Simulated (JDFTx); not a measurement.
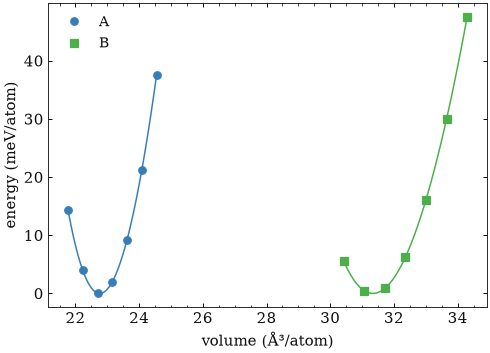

The figure compares two calculations of the energy against volume, each curve from its own zero. The first is for HfTe₂, space group P-3m1 (No. 164).

The cell holds 3 atoms.

Calculation (JDFTx 1.7.0 (patched build)): plane-wave DFT, no spin polarisation; energies at scaled volumes of the given cell, shape and fractions fixed, counted from the fit's minimum, third-order Birch-Murnaghan fit. Level: PBEsol.

k mesh 8×8×4; occupations Fermi–Dirac; smearing width 0.05 eV; potentials PseudoDojo SR PBEsol 0.4.1 standard; wave cutoff 1088 eV; density cutoff 8708 eV.

In the second, Te is replaced by S on all its sites, which gives HfS₂ in the same structure. The second calculation uses wave cutoff 789.13 eV.

Which of A and B is the second calculation, and what did the change do?

A. The equilibrium volume falls from 31.34 to 22.76 Å³/atom (−27 %) and the bulk modulus rises from 63.4 to 97.8 GPa (+54 %).

For both, limits of the calculation: the atomic fractions, and in a volume scan the shape, are frozen while scaling, which makes layered, chain and framework solids too stiff.

V0 and the bulk modulus come from third-order Birch–Murnaghan fits.
